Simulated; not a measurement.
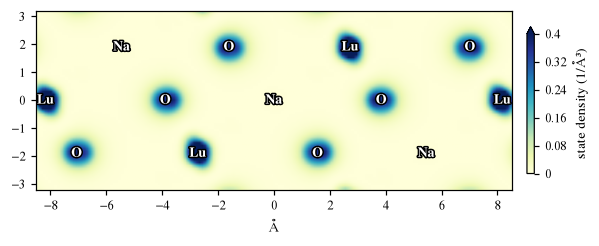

Figure. NaLuO2. Density of the Kohn–Sham states from −0.6 to 0.0 eV about the valence-band maximum (the top of the valence band), scaled to one electron a cell: a map on the (110) plane of the conventional cell.

Space group R-3m; not relaxed (largest force 0.5 eV/Å); the calculation finds a residual pressure of about 7 GPa at this fixed cell. The cell comes from a database of computed structures, not from a measurement.

All numbers below come from an electronic-structure code, DFT PBE, scalar-relativistic, plane waves, PAW.

In a PAW calculation such maps are meaningful between the atoms, not at the nuclei.

Question: What is the character of these states?

Answer: Projected on a minimal set of atomic orbitals (Löwdin), they are O 2p (70 %) and Lu 4f (25 %) (semilocal functionals place f levels too near the Fermi level).
- In space (atomic cells sized by Bader volumes) the density divides as O about 70 %, Lu about 30 % and Na little.
- It nearly vanishes midway along the shortest Lu–O contact.
- Little of the density lies between the atoms' surroundings.

Run time: 12 s on 1 thread of Intel(R) Xeon(R) Platinum 8488C (Sapphire Rapids), on a shared host, peak memory 0.56 GiB.
